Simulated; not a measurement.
# Mg₈BO₈ (cell charge +1, with a compensating background) (cell with a defect): what the fields show

Input file:

```
crystal:
  lattice:
    - [-4.2140464022, 0.0, 4.2140464022]
    - [-4.2140464022, -4.2140464022, 0.0]
    - [0.0, -4.2140464022, 4.2140464022]
  atoms:
    - { symbol: Mg, position: [0.0, 0.5, 0.5] }
    - { symbol: Mg, position: [0.0, 0.0, 0.5] }
    - { symbol: Mg, position: [0.0, 0.5, 0.0] }
    - { symbol: Mg, position: [0.0, 0.0, 0.0] }
    - { symbol: Mg, position: [0.5, 0.5, 0.5] }
    - { symbol: Mg, position: [0.5, 0.0, 0.5] }
    - { symbol: Mg, position: [0.5, 0.5, 0.0] }
    - { symbol: Mg, position: [0.5, 0.0, 0.0] }
    - { symbol: O, position: [0.25, 0.75, 0.25] }
    - { symbol: O, position: [0.25, 0.25, 0.25] }
    - { symbol: O, position: [0.25, 0.75, 0.75] }
    - { symbol: O, position: [0.25, 0.25, 0.75] }
    - { symbol: O, position: [0.75, 0.75, 0.25] }
    - { symbol: O, position: [0.75, 0.25, 0.25] }
    - { symbol: O, position: [0.75, 0.75, 0.75] }
    - { symbol: O, position: [0.75, 0.25, 0.75] }
    - { symbol: B, position: [0.1248530088, 0.6131427903, 0.1408602492] }
total_charge: 1
basis:
  ecutwfc: 420
  xc_grid: 2
kpoints:
  mp_grid: { grid: [2, 2, 2], shift: [0.0, 0.0, 0.0] }
hamiltonian:
  xc: pbesol
scf:
  occupations: { method: gaussian, width: 0.02 }
output:
  forces: true
  stress: false
  eigenvalues: true
  write_density: true
  write_potential: true
  elf: true
  volumetric_format: npy
relax:
  adjacent_minimum: "off"
  f_tol: 0.02
  max_steps: 60
```

Launched as:

```sh
dft run input.yaml --threads 4 --pin off --max-ram 10240MiB --backend cpu --events-out ev --progress --plain --runs-dir out
```

The fields are those of the run's last geometry, not of the input's.

Method: DFT PBEsol, scalar-relativistic, plane waves, PAW.

Core electrons are frozen (PAW), and the valence fields are smoothed inside the atomic spheres.

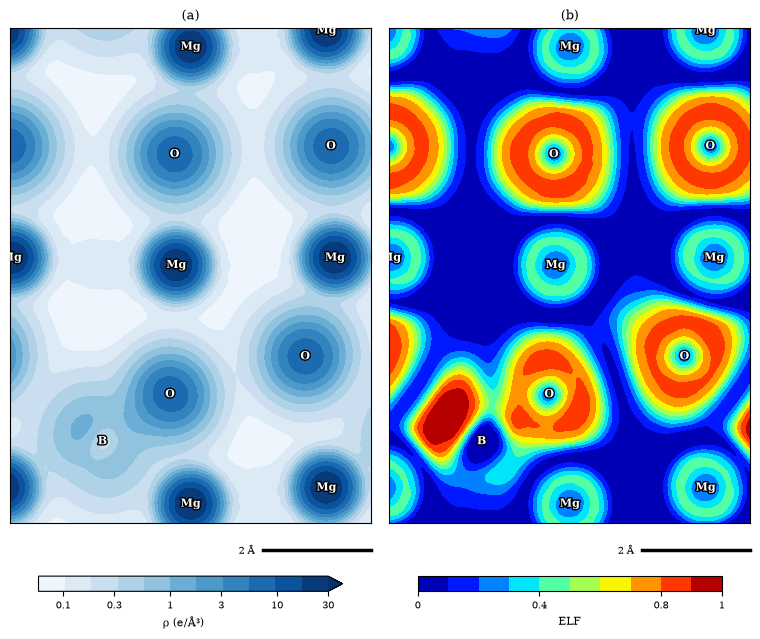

Figure 1. (a) valence electron density; (b) ELF on the (11̄0) plane of the calculation cell.

**What do the fields say about this system?**

- The plane passes through Mg, O and B nuclei.
- B–O (1.52 Å): ρ is about 1.4 e/Å³ halfway; the ELF peaks at about 0.85 between the atoms.
- Mg–O (1.90 Å): ρ at the midpoint is about 0.53 e/Å³; the ELF peaks at about 0.85 in the valence shell of O, 0.7 Å from its nucleus, and is about 0.35 at the midpoint: an ionic contact with no shared pair.
- Mg–O (2.00 Å): ρ at the midpoint is about 0.43 e/Å³; the ELF peaks at about 0.80 in the valence shell of O, 0.7 Å from its nucleus, and is about 0.35 at the midpoint (a closed-shell, largely ionic contact).
- Mg–O (2.04 Å): ρ at the midpoint is about 0.38 e/Å³; the ELF peaks at about 0.85 in the valence shell of O, 0.6 Å from its nucleus, and is about 0.35 at the midpoint (a largely ionic contact).
- Mg–O (2.13 Å): ρ is about 0.32 e/Å³ halfway; the ELF peaks at about 0.85 in the valence shell of O, 0.6 Å from its nucleus, and is about 0.30 at the midpoint; a closed-shell, largely ionic contact.
- Between the atoms the lowest density in this plane is 0.06 e/Å³.

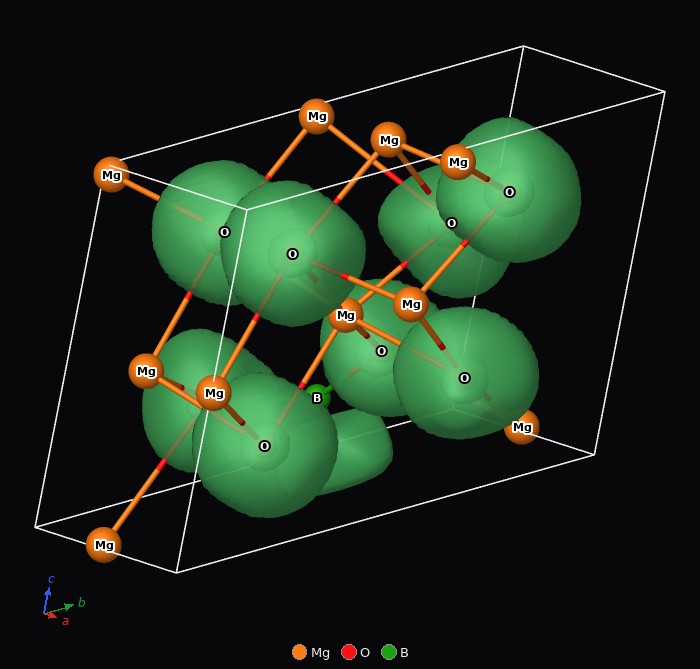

Figure 2. Isosurface of the ELF at 0.65 (green), seen slightly off an axis. Only the valence region is drawn (cores and ρ < 0.01 e/Å³ removed). Sticks mark near contacts.

**Describe the localisation domains.**

The surface consists of three regions on O in which the atom's valence shell and bonds are merged, one lobe on B, pointing away from the bonds (lone pairs) and five regions wrapped around O (the valence shell of each), counted in one cell of 17 atoms. Any copies at cell faces, edges or corners count once.

**Metal or insulator at this level of theory?**

It is gapped, with a Kohn–Sham gap of 1.0 eV on the k-point mesh (the band edges may lie off the mesh, which would make the gap smaller).

The PBEsol relaxation behind this (17 atoms in its input) took 8.2 s (wall time) on 4 threads of AMD EPYC 9R45 (Zen 5), with a peak memory of 0.62 GiB. The host was shared, and the program was a development build.
